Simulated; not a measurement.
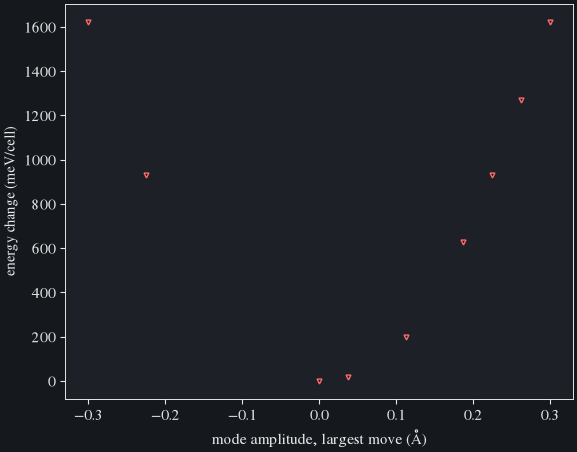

The plot gives the computed energy change against mode amplitude for Ta, space group Fm-3m (No. 225).

The given structure:
```yaml
crystal:
  lattice:
    - [0.00000, -2.11000, -2.11000]
    - [0.00000, 2.11000, -2.11000]
    - [4.22000, 0.00000, 0.00000]
  atoms:
    - { symbol: Ta, position: [0.50000, 0.50000, 0.50000] }
    - { symbol: Ta, position: [0.00000, 0.00000, 0.00000] }
```

Displacement pattern for amplitude 1 (x, y, z for each atom, in the order of the cell):
| atom | x | y | z |
| --- | --- | --- | --- |
| Ta1 | 1.00 | 0.00 | 0.00 |
| Ta2 | −1.00 | 0.00 | 0.00 |

Computed with an electronic-structure code: a normal mode of the cell frozen into a crystal at growing amplitude, by plane-wave density functional theory with PAW datasets, free energies less that of the undisturbed cell; scalar-relativistic. Level: PBEsol, no spin polarisation.

wave cutoff 420 eV; k mesh 16×16×12; occupations Gaussian; smearing width 0.15 eV; k shift (0, 0, 0) (mesh steps); start as given.

The points at mode amplitude −0.225, −0.075, 0.15 and 0.3 follow from computed ones by symmetry.

The points at mode amplitude −0.1500 Å, −0.0750 Å, 0.0750 Å and 0.1500 Å are left out of the plot. What values does the calculation give there?

```
mode amplitude, largest move (Å)  energy change (meV/cell)
                         -0.1500                     382.6
                         -0.0750                      80.8
                          0.0750                      80.8
                          0.1500                     382.6
```

Limits of the calculation: reference crystal is not relaxed.

Run times: 9 of the runs behind this (PBEsol single point; inputs of 2 atoms) took 5.3 to 9.8 s of wall time each (median 8.3 s), on 2 threads of Intel Xeon Platinum 8259CL (Skylake/Cascade Lake). Launch command: `dft run input.yaml --threads 2 --pin off --max-ram 5120MiB --backend cpu --events-out ev --progress --plain --runs-dir out`. The hosts were shared, so the times are rough. The program was a development build.
